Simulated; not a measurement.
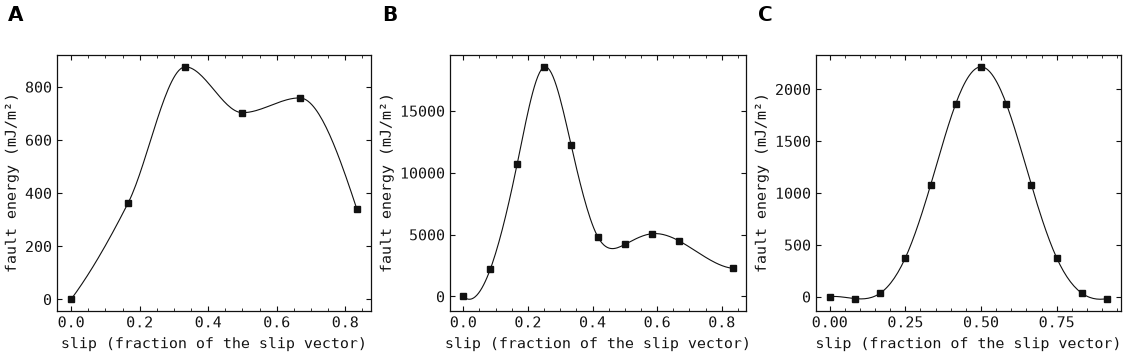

Each panel shows the fault energy against slip for one of these solids: Cu, I4/mmm (No. 139), 11.5 Å³/atom; Sn, Fd-3m (No. 227), 35.0 Å³/atom; Ta₂O₅, C2 (No. 5), 11.0 Å³/atom.

How it was computed, with an electronic-structure code: rigid slide of a crystal across a plane by tilting cell vector c, one fault a cell, unrelaxed, by plane-wave density functional theory with PAW datasets, free energies less that of the undisturbed cell; scalar-relativistic. Level: PBEsol, no spin polarisation.

Which panel belongs to which solid?

Answer. A is Sn (fault energy from 0.0 mJ/m² to 875.1 mJ/m²); B is Ta₂O₅ (fault energy from 0.0 mJ/m² to 18543.1 mJ/m²); C is Cu (fault energy from −18.5 mJ/m² to 2214.6 mJ/m²).

For Cu, limits of the calculation: reference crystal is not relaxed.

For Ta₂O₅, limits of the calculation: atoms far too close at some points of the scan; odd k mesh can miss points on the zone edge.

Timing: 23 of the runs behind this (PBEsol single point; inputs of 6 to 14 atoms) took 15 s to 1.7 min of wall time each (median 32 s), on 2 threads of various AMD EPYC and Intel Xeon processors. The hosts were shared, and the program was a development build.
